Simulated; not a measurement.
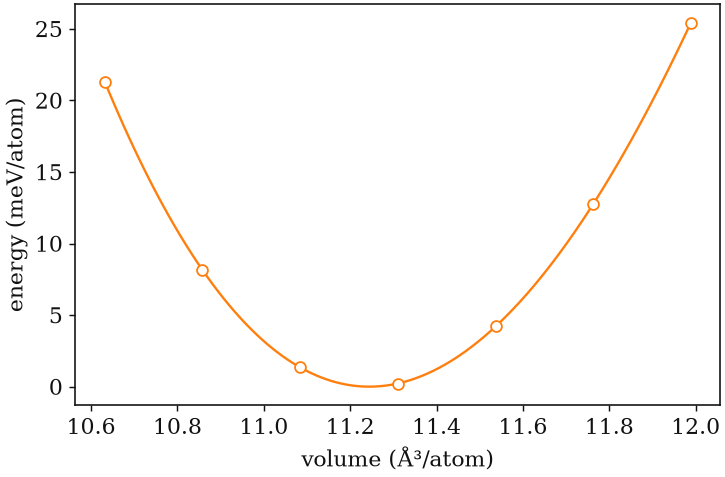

The picture above shows the energy against volume.

Computed with an electronic-structure code: plane-wave DFT, no spin polarisation; energies at scaled volumes of the given cell, shape and fractions fixed, counted from the fit's minimum, third-order Birch-Murnaghan fit. Level: RPBE with D4.

**For which of these solids was it computed?**
A. Nb, Im-3m (No. 229)
B. ZrO₂, P4_2/nmc (No. 137)
C. GaN, P6_3mc (No. 186)

C, GaN: energy from 0.21 meV/atom to 25.43 meV/atom, V0 11.24 Å³/atom, B0 185 GPa. The others give: Nb, energy from 0.16 meV/atom to 63.32 meV/atom, V0 17.98 Å³/atom, B0 171 GPa; ZrO₂, energy from 0.44 meV/atom to 39.95 meV/atom, V0 11.24 Å³/atom, B0 226 GPa.

For GaN, limits of the calculation: the functional was run on potentials made for another functional; the atomic fractions, and in a volume scan the shape, are frozen while scaling, which makes layered, chain and framework solids too stiff.

For Nb, limits of the calculation: the functional was run on potentials made for another functional.

For ZrO₂, limits of the calculation: the functional was run on potentials made for another functional; the atomic fractions, and in a volume scan the shape, are frozen while scaling, which makes layered, chain and framework solids too stiff.

Run times: 3 timed runs behind this (RPBE+D4 equation of state) needed 2.5 to 41 s of wall time each, on 2 threads of various AMD EPYC and Intel Xeon processors. The hosts were shared, and the program was a development build.
